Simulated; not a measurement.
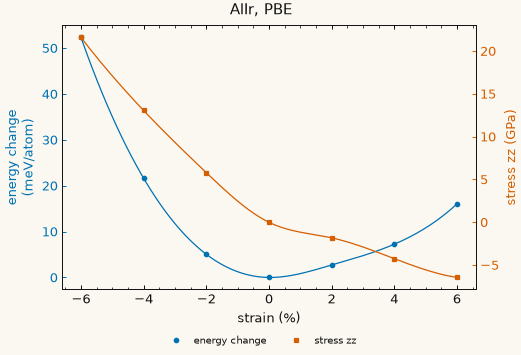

The picture above shows the energy change and stress zz against strain for AlIr, space group Pm-3m (No. 221).

Cell as given: a = 3.016 Å, b = 3.016 Å, c = 3.016 Å, α = 90.00°, β = 90.00°, γ = 90.00°; 2 atoms.

How it was computed, with an electronic-structure code: energy, stress and cell of a relaxed crystal along a series of strains, atoms and what the cell freedom names relaxed within the symmetry; stress is positive in compression; plane waves with PAW datasets, Γ-centred k mesh; energies extrapolated to zero smearing. Level: PBE, no spin polarisation.

- wave cutoff: 420 eV
- k mesh: 14×14×14
- occupations: Gaussian
- smearing width: 0.1 eV
- strain kind: uniaxial along c
- cell freedom: lengths a and b free, angles held

> Is the starting structure at a minimum along this coordinate?

Yes: the energy rises on both sides of the starting structure, which is therefore a minimum along this path.

> What does the stress zz do across the range?

It falls from 21.60 GPa at strain −6 % to −6.45 GPa at 6 %, and changes sign near 0 %.

Wall times with 2 atoms in the input: PBE single point, 2.6 s; PBE cell relaxation (6 runs), 26 to 33 s each. They ran on one thread (processor not recorded). This isn't a like-for-like benchmark. The program was a development build.
